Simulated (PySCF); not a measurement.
**A series of single points on Si**

System: Si (P6/mmm, 1 atom in the cell).
Method: Kohn-Sham DFT of a periodic cell in Gaussian orbitals, PBEsol, DZVP-MOLOPT-SR/GTH-PBE, no spin polarisation (PySCF 2.14.0).

The 7 runs differ only in the geometry, by an even scaling of the cell at fixed fractional positions. The structure derives from a Materials Project entry.

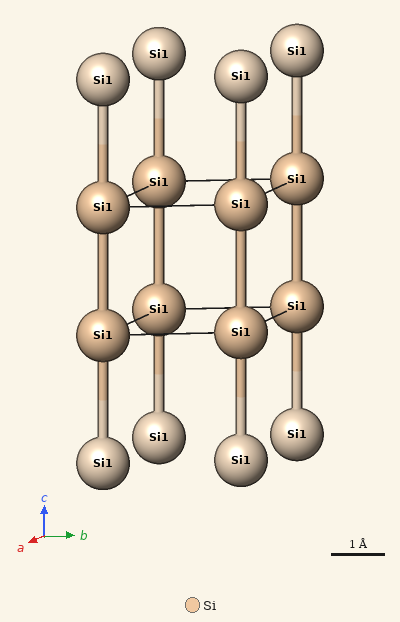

Figure 1. The structure of run 4 (ball-and-stick view of the cell of the calculation, seen slightly off an axis; neighbours outside the cell are drawn fainter; atoms are numbered from 1 in the order of the input).

## Input of run 4
```python
import json
import numpy as np
from pyscf.pbc import gto, scf, dft, df

cell = gto.Cell()
cell.a = '''
  2.6205428149    0.0000000000    0.0000000000
 -1.3102714075    2.2694566494    0.0000000000
  0.0000000000    0.0000000000    2.4663543900'''
cell.atom = '''
Si   0.0000000000    0.0000000000    0.0000000000'''
cell.unit = 'A'
cell.basis = 'DZVP-MOLOPT-SR-GTH-q4'
cell.pseudo = 'GTH-PBE-q4'
cell.ke_cutoff = 50  # hartree
cell.exp_to_discard = 0.02
cell.precision = 1e-08
cell.space_group_symmetry = True
cell.symmorphic = False
cell.max_memory = 2940  # MB
cell.verbose = 4
cell.build()

res = {}
kpts = cell.make_kpts([12, 12, 11], space_group_symmetry=True, time_reversal_symmetry=True)
cell.space_group_symmetry = False  # the mesh holds the operations; no search on the supercells of the integral code
mf = dft.KRKS(cell, kpts, xc='pbesol')
mf = mf.multigrid_numint()
mf = mf.smearing(sigma=0.00183747, method='fermi')  # hartree
mf.conv_tol = 1e-07
mf.max_cycle = 60

mf.kernel()
res.update(converged=bool(mf.converged), e_tot=mf.e_tot, nelec=cell.nelectron, nao=cell.nao, mesh=list(map(int, cell.mesh)), a=cell.lattice_vectors().tolist(), coords=cell.atom_coords().tolist(),
           mo_energy=[np.real(x).tolist() for x in mf.mo_energy], mo_occ=[np.real(x).tolist() for x in mf.mo_occ])
res.update(e_free=mf.e_free, e_zero=mf.e_zero)
res.update(kpts=kpts.kpts_scaled_ibz.tolist(), weights=kpts.weights_ibz.tolist())
res['parts'] = {k: float(np.real(v)) for k, v in mf.scf_summary.items() if np.isscalar(v)}
json.dump(res, open('results.json', 'w'))
if not mf.converged:
    raise SystemExit('SCF not converged')

print('levels (eV)')
for i, kp in enumerate(res['kpts'][:40]):
    print('k %7.4f %7.4f %7.4f  ' % tuple(kp), ' '.join('%.3f' % (x * 27.211386) for x in res['mo_energy'][i][:7]))

mf = mf.to_khf()  # unfold to the whole mesh
kpts = mf.kpts
# Mulliken populations
dm, s = np.asarray(mf.make_rdm1()), np.asarray(mf.get_ovlp())
sites = cell.aoslice_by_atom()[:, 2:]
tot = np.einsum('kij,kji->i', dm, s).real / len(kpts)
res['mulliken'] = [cell.atom_charge(i) - tot[a0:a1].sum() for i, (a0, a1) in enumerate(sites)]
print('Mulliken charges', np.round(res['mulliken'], 5))

# density of states, Gaussians of 0.15 eV
e = np.asarray(mf.mo_energy).real.reshape(1, -1) * 27.211386
ef = mf.get_fermi()
ef = np.max(ef) * 27.211386
x = np.arange(-15, 10.01, 0.1) + round(ef, 1)
dos = np.exp(-((x[:, None, None] - e) / 0.15) ** 2 / 2).sum(-1).T / (0.15 * np.sqrt(2 * np.pi) * len(kpts)) * 2
res.update(dos_e=x.tolist(), dos=dos.tolist())
for a, b in zip(x[::5], dos.T[::5]):
    print('%8.2f' % a, ' '.join('%9.4f' % y for y in b))

# density on a uniform mesh
grids = dft.gen_grid.UniformGrids(cell)
grids.mesh = [15, 15, 15]
grids.build()
ni = dft.numint.KNumInt()
rho = [ni.get_rho(cell, x, grids, kpts) for x in [dm]]
np.save('rho.npy', np.reshape(rho, (-1, *grids.mesh)))
res['done'] = True
json.dump(res, open('results.json', 'w'))
```

Command:
```bash
OMP_NUM_THREADS=2 python -u run.py > log
```

Lattice vectors (Å) and fractional positions of run 4:
```
   2.620543    0.000000    0.000000
  -1.310271    2.269457    0.000000
   0.000000    0.000000    2.466354
Si  0.000000  0.000000  0.000000
```

Run 3 has the same physical settings and fractional positions; its lattice vectors (Å) are:
```
   2.602955    0.000000    0.000000
  -1.301477    2.254225    0.000000
   0.000000    0.000000    2.449801
```

## Results, with one run withheld

```csv
run,volume per atom (Å³),"free energy per atom, from the lowest run given (meV)"
1,13.788,35.52
2,14.081,18.78
3,14.375,?
4,14.668,1.56
5,14.961,0.00
6,15.255,2.52
7,15.548,8.67
```

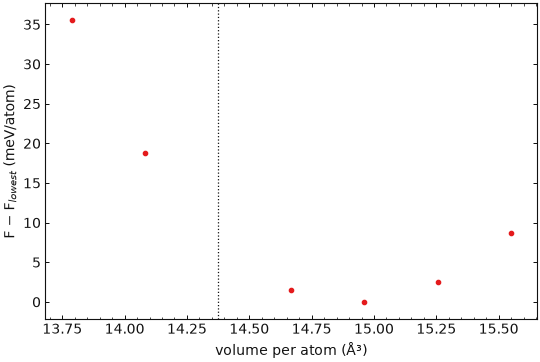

Figure 2. Free energy per atom of the runs given; the dotted line marks run 3.

Estimate the energy of run 3 from the others.

A cubic polynomial in V^(−2/3) (the Birch–Murnaghan form), fitted to the 6 runs given, misses them by under 0.01 meV per atom. With x = V^(−2/3) − 0.16668 Å⁻², it reads F = 1.2309 + 1496.2 x + 4.4379e+05 x² + 6.5603e+05 x³ (meV per atom). At run 3 it gives 7.63 meV per atom, and the run itself gives 7.65. The fit has its minimum at 14.922 Å³ per atom, where V d²F/dV² gives 114 GPa. Cell shape and fractional positions are held, so this is the stiffness under even scaling; the relaxed bulk modulus wasn't computed.

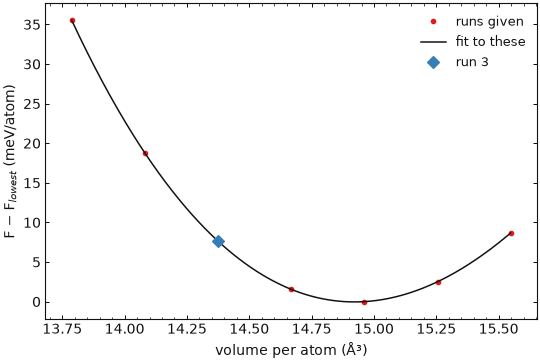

Figure 3. The fit and the withheld run.

## Output, shortened to warnings, some set-up lines, iterations and results (run 3)
```
k-points in IBZ                         weights
[...]
cycle= 1 E= -3.91973115380958  delta_E= 0.0465  |g|= 0.226  |ddm|= 19.6
cycle= 2 E= -3.9200450048001  delta_E= -0.000314  |g|= 0.0316  |ddm|= 1.54
cycle= 3 E= -3.92005229308112  delta_E= -7.29e-06  |g|= 0.00232  |ddm|= 0.224
cycle= 4 E= -3.92005249954737  delta_E= -2.06e-07  |g|= 0.000112  |ddm|= 0.0157
cycle= 5 E= -3.92005249447959  delta_E= 5.07e-09  |g|= 1.11e-07  |ddm|= 0.000628
    sigma = 0.00183747  Optimized mu = 0.388755918676  entropy = 0.0602575142133
nelec by numeric integration = 3.9999999999911715
    Total E(T) = -3.92005249448748  Free energy = -3.92016321586212  E0 = -3.9201078551748
Extra cycle  E= -3.92005249448748  delta_E= -7.89e-12  |g|= 2.27e-08  |ddm|= 9.52e-07
converged SCF energy = -3.92005249448748
levels (eV)
k  0.0000  0.0000  0.0000   -3.771 18.538 18.900 21.415 21.415 24.058 24.058
k  0.0000  0.0000  0.5455   0.819 3.690 24.834 24.834 26.496 26.496 28.668
k  0.0000  0.0000  0.6364   -0.706 5.933 23.827 23.827 26.071 26.071 30.190
k  0.0000  0.0000  0.7273   -2.028 8.687 22.800 22.800 25.397 25.397 28.712
k  0.0000  0.0000  0.8182   -2.995 11.775 22.032 22.032 24.717 24.717 25.849
k  0.0000  0.0000  0.9091   -3.580 15.106 21.569 21.569 22.532 24.232 24.232
k  0.5000  0.5000  0.0000   2.896 3.570 15.974 17.476 24.109 27.510 29.004
k  0.5000  0.5000  0.5455   7.390 7.665 9.684 12.374 19.639 23.694 24.816
k  0.5000  0.5000  0.6364   5.984 6.300 11.933 14.482 18.580 22.796 26.599
k  0.5000  0.5000  0.7273   4.647 5.162 14.299 17.479 17.655 21.755 29.107
k  0.5000  0.5000  0.8182   3.678 4.288 16.355 16.648 21.440 21.478 31.854
k  0.5000  0.5000  0.9091   3.091 3.751 16.143 17.322 22.674 25.394 30.856
k  0.5833  0.4167  0.0000   1.094 5.729 16.145 17.669 23.137 28.365 28.630
k  0.5833  0.4167  0.5455   5.595 7.951 10.505 13.892 19.798 23.929 25.026
k  0.5833  0.4167  0.6364   4.101 8.299 11.050 16.037 18.748 23.098 26.789
k  0.5833  0.4167  0.7273   2.810 7.309 13.411 17.650 18.766 22.298 29.280
k  0.5833  0.4167  0.8182   1.862 6.447 15.902 16.819 20.418 23.600 32.015
k  0.5833  0.4167  0.9091   1.287 5.910 16.314 17.391 21.663 26.802 30.341
k  0.6667  0.3333  0.0000   -0.641 8.536 16.661 18.220 21.659 26.976 30.659
k  0.6667  0.3333  0.5455   3.908 6.572 13.148 16.746 20.275 24.605 25.628
k  0.6667  0.3333  0.6364   2.394 8.589 12.042 18.731 19.251 23.975 27.332
k  0.6667  0.3333  0.7273   1.089 9.697 12.405 18.163 20.536 23.953 29.769
k  0.6667  0.3333  0.8182   0.133 9.175 14.928 17.335 20.638 26.198 32.464
k  0.6667  0.3333  0.9091   -0.447 8.700 16.830 17.385 20.755 29.030 29.174
k  0.6667  0.6667  0.0000   4.937 5.832 5.832 25.012 27.214 30.171 30.171
k  0.6667  0.6667  0.5455   9.279 9.583 9.583 12.313 15.363 15.363 34.192
k  0.6667  0.6667  0.6364   7.895 8.532 8.532 14.322 17.505 17.505 33.799
k  0.6667  0.6667  0.7273   6.634 7.411 7.411 16.830 20.715 20.715 33.213
k  0.6667  0.6667  0.8182   5.696 6.545 6.545 19.624 24.486 24.486 32.654
k  0.6667  0.6667  0.9091   5.125 6.011 6.011 22.617 28.221 28.221 29.799
k  0.7500  0.2500  0.0000   -2.007 11.664 17.525 19.009 20.445 25.678 31.336
[...]
```

Run times: 7 timed runs behind this took 1.8 to 2.4 min of wall time each (median 2.2 min), on 2 threads of AMD EPYC (Zen 3). The hosts were shared with other jobs.
